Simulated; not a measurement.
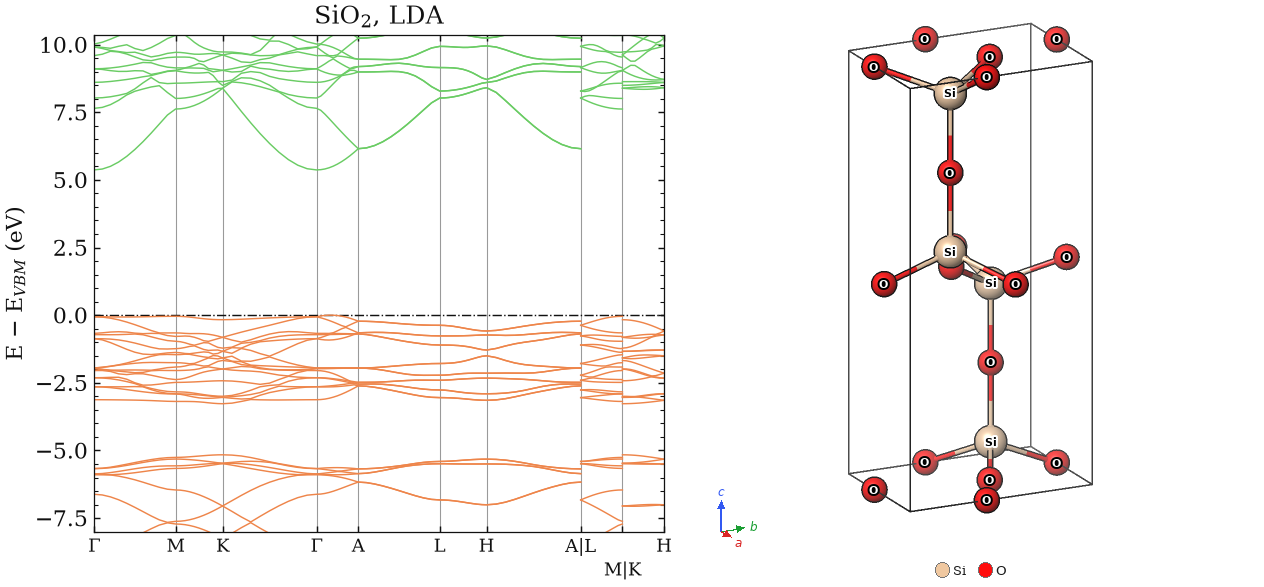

What does this figure show?

Band structure of SiO2, space group P6_322 (No. 182), 12 atoms in the cell (a = 5.069 Å, c = 8.558 Å (hexagonal axes)), beside the structure. Level of theory: LDA, built-in PAW, no spin polarisation, no spin-orbit coupling, 6×6×3 k mesh, 420 eV cutoff, Fermi-Dirac smearing of 0.05 eV. Energies are counted from the top of the valence band.

The material is gapped. The gap along this path is 5.37 eV, from the valence-band top between Γ and A to the conduction-band bottom at Γ; the smallest direct gap, between Γ and A, is only slightly larger at 5.41 eV. At M the top valence band lies only 0.04 eV lower. The top valence band spans 0.6 eV and the lowest conduction band 3.0 eV. The direct gaps are 5.43 eV at Γ, 8.55 eV at K and 8.99 eV at H.

The PAW data sets were made with another functional. LDA, GGA and most meta-GGA functionals understate gaps. The usual form of SiO2 is α-quartz.

Run time: the LDA band structure behind this (12 atoms in its input) needed 41 s of wall time on 4 threads of Intel Xeon at 2.5 GHz (Skylake/Cascade Lake), with a peak memory of 0.9 GiB. The host was shared, and the program was a development build.
